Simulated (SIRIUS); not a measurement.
System: rocksalt KCl, space group Fm-3m (No. 225), 2 atoms in the primitive cell. The cell is scaled uniformly. SIRIUS 7.12.0; PBEsol, PseudoDojo 0.4.1 PBEsol standard (scalar relativistic), no spin polarisation, no spin-orbit coupling, 7×7×7 k mesh, 1030 eV cutoff.

At 31.15 Å³/atom the lowest conduction level lies 5.03 eV (Γ) above the valence top at Γ.

How does this level move from 29.28 Å³/atom to 33.02 Å³/atom?

Γ falls by 0.38 eV. A straight line against ln V has a slope of −3.2 eV at Γ.

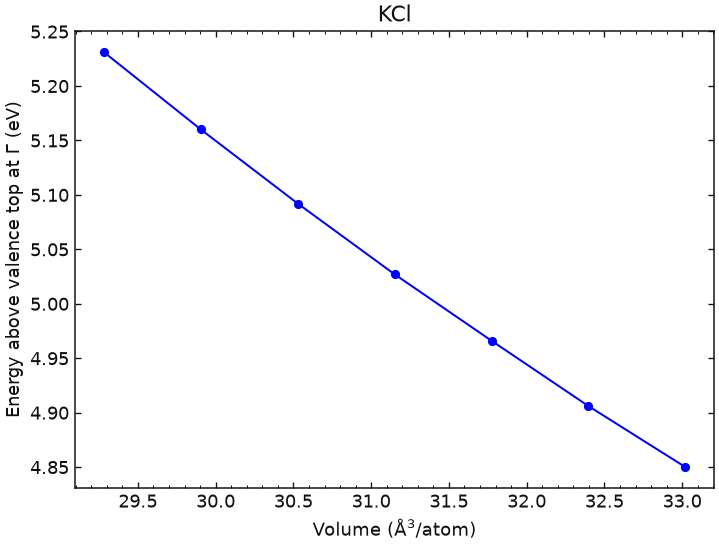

Lowest conduction level at Γ, counted from the valence-band top at Γ.

```csv
volume,Γ (eV),pressure (GPa)
29.28 Å³/atom,5.23,0.8
29.90 Å³/atom,5.16,0.3
30.53 Å³/atom,5.09,−0.1
31.15 Å³/atom,5.03,−0.4
31.77 Å³/atom,4.97,−0.7
32.40 Å³/atom,4.91,−1.0
33.02 Å³/atom,4.85,−1.2
```

LDA, GGA and most meta-GGA functionals understate gaps. A mesh with an odd division misses points of the zone boundary, where a smaller gap can lie.

Time and hardware: 7 timed runs behind this (PBEsol single point; inputs of 2 atoms) took 21 to 28 s of wall time each (median 27 s), on one thread of Intel Xeon 6975P-C (Granite Rapids). The hosts were shared with other jobs.
